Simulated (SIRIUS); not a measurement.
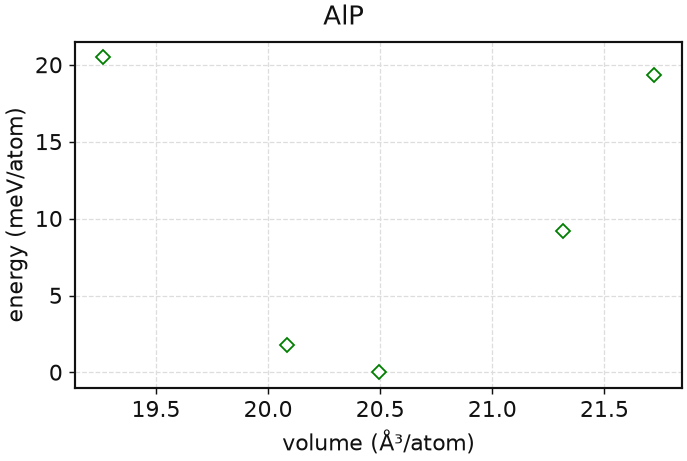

The figure shows the energy against volume for AlP, space group P6_3mc (No. 186).

The given structure:
```
CELL_PARAMETERS angstrom
3.86348 0.00000 0.00000
-1.93174 3.34587 0.00000
0.00000 0.00000 6.34144
ATOMIC_POSITIONS crystal
P 0.66667 0.33333 0.87493
P 0.33333 0.66667 0.37493
Al 0.66667 0.33333 0.50007
Al 0.33333 0.66667 0.00007
```

Computed with SIRIUS 7.12.0: all-electron LAPW DFT, no spin polarisation; energies at scaled volumes of the given cell, shape and fractions fixed, counted from the fit's minimum, third-order Birch-Murnaghan fit. Level: PBEsol.

- k mesh: 8×8×4
- occupations: Fermi–Dirac
- smearing width: 0.05 eV
- potentials: all electron FP LAPW
- program settings: basis apw+lo standard, gk cutoff 3.63 1/bohr, pw cutoff 20 1/bohr

The points at volume 19.67 Å³/atom and 20.90 Å³/atom are left out of the plot. What values does the calculation give there?

```
volume (Å³/atom)  energy (meV/atom)
           19.67               8.47
           20.90               2.65
```

Note: shape and atomic fractions are frozen while scaling, which makes layered, chain and framework solids too stiff.

Time and hardware: a run of the PBEsol equation of state behind this (4 atoms in its input) needed 15 min on one thread of Arm Neoverse V2. The host was shared, so the time is rough.
